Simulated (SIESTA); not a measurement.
System: TePt (space group P6_3/mmc).

Calculation (SIESTA 5.4.2): DFT in numerical atomic orbitals with pseudopotentials, no spin polarisation; energies at scaled volumes of the given cell, shape and fractions fixed, counted from the fit's minimum, third-order Birch-Murnaghan fit. All runs: no spin polarisation.

k mesh 7×7×5; occupations Fermi–Dirac; smearing width 0.05 eV; potentials PseudoDojo 0.4 standard, converted to PSML, two zetas on semicore shells.

Describe the result: the energy against volume, with one curve for each functional. The cases: PBEsol; LDA.

The fitted equilibrium volumes, smallest first, are LDA 21.425, PBEsol 21.800 Å³/atom. The fitted bulk moduli, smallest first, are PBEsol 142.8, LDA 151.2 GPa.

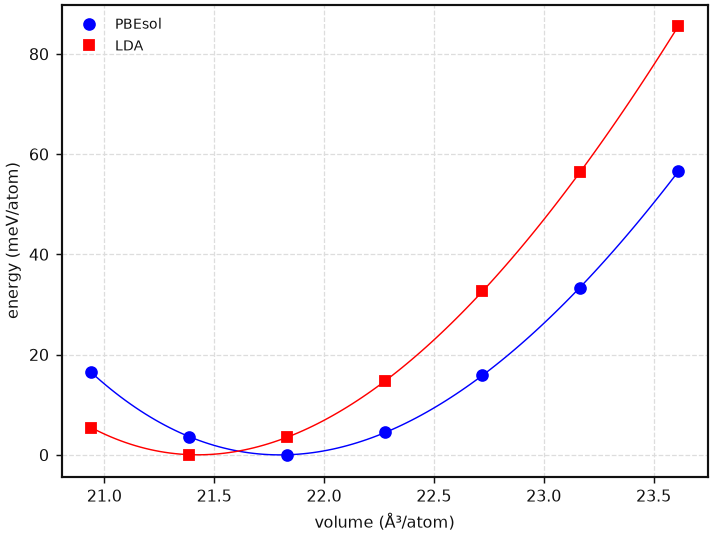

Note: mulliken charges of long orbitals; short basis over semicore shells; spin-orbit coupling left out, heavy elements; the atomic fractions, and in a volume scan the shape, are frozen while scaling, which makes layered, chain and framework solids too stiff.

Cost: 16 timed runs behind this (inputs of 4 atoms) needed 49 s to 7.4 min of wall time each (median 62 s), on one thread of AMD EPYC 9R45 (Zen 5) or Arm Neoverse V1. The hosts were shared, so the times are rough.
